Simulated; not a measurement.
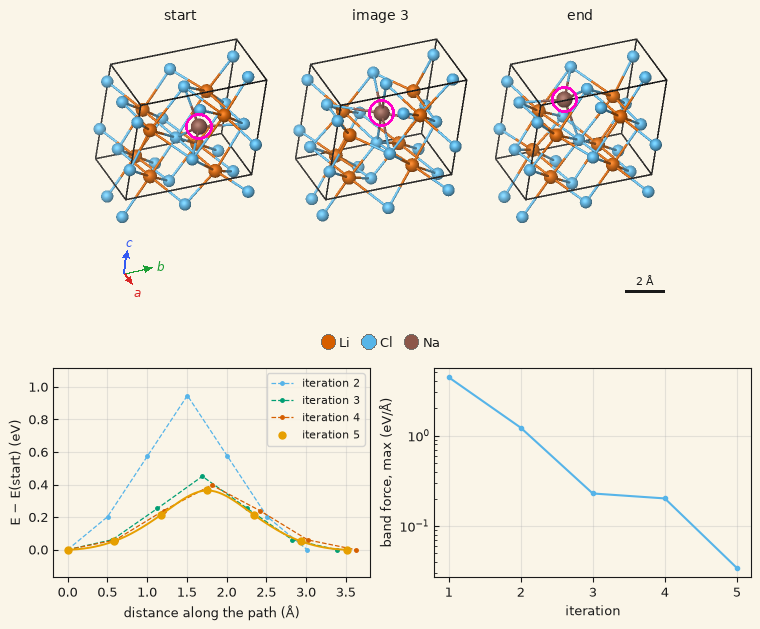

NEB run on a defect cell of composition NaLi$_{8}$Cl$_{8}$ (cell charge +1) (17 atoms in the cell). Images are numbered from 0 (start) to 6 (end). The plot follows the band through its iterations. The picture is a ball-and-stick view of the reduced simulation cell (origin moved), seen slightly off an axis. The moving atom is ringed, with any periodic copies. Lengths and directions refer to the drawn axes. Bonds to atoms that aren't drawn are left out.

All numbers below come from DFT PBE, scalar-relativistic, plane waves, PAW. Set-up: plane-wave cutoff 420 eV; k-point mesh 2 × 2 × 2; Gaussian smearing 0.02 eV; 5 movable images; climbing image.

Question: Did the band converge, and can the barrier be trusted?

Answer: The run is converged, with reservations. The band converged in 5 iterations. The largest component of the band force went from 4.4 to 0.034 eV/Å. The climbing image converged on the top of the path. Its curvatures weren't checked. The first iteration put the highest image at 2.92 eV. The two ends have the same energy, and the highest point, image 3, lies 0.36 eV above the start.

Limits of the set-up: the periodic images lie only 7.3 Å apart, so the values are limited by the cell's size; the cell is charged, on a uniform background, and energies carry no finite-size correction.

The run took 56 s on 4 threads of Arm Neoverse V2, with other jobs on the host, peak memory 1.3 GiB.
